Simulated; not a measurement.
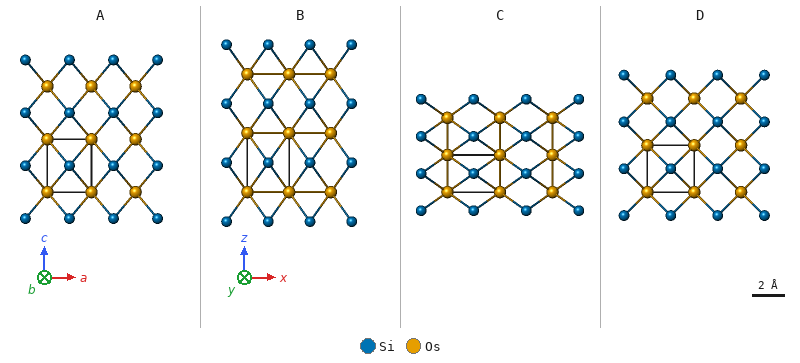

Energy scan for solid SiOs (Pm-3m), in which the ratio of the cell's length along z to its lengths across, counted as 1 for the reference, is changed at fixed volume (a tetragonal or Bain path), with the atoms kept at their fractional coordinates. x, y and z are the Cartesian axes of the input. The picture is a ball-and-stick view of the cell of the calculation, repeated 2 × 2 × 2 with one cell outlined, seen along the b axis.

Computed with DFT r2SCAN, scalar-relativistic, plane waves, PAW. Settings: plane-wave cutoff 500 eV; k-point mesh 18 × 18 × 18; occupations gaussian; smearing width 0.15 eV; no spin polarisation. Energies (free energies at the smearing named) are counted from the cell as listed in its source, which wasn't relaxed.

### Order these geometries by energy, lowest first.

Lowest first: D (the relative ratio 1.00, 0 meV/atom), A (the relative ratio 1.20, 271 meV/atom), B (the relative ratio 1.414, 611 meV/atom), C (the relative ratio 0.707, 1131 meV/atom). Over the whole scan: the lowest computed point lies at the relative ratio 1.00 (0 meV/atom). At the ends of the scan the energy is 1131 meV/atom (0.707) and 611 meV/atom (1.414). The distortion takes the space group from Pm-3m to P4/mmm. At the relative ratio 1.414 the cell of the drawing goes a 2.938 → 2.617 Å, b 2.938 → 2.617 Å, c 2.938 → 3.701 Å.

Time and hardware: 6 of the runs behind this (r2SCAN single point; inputs of 2 atoms) took 6.2 to 19 s of wall time each (median 16 s), on one thread (processor not recorded). Launch command: `dft run input.yaml --threads 1 --pin off --max-ram 1228MiB --backend cpu --events-out ev --progress --plain --runs-dir out`. The program was a development build.
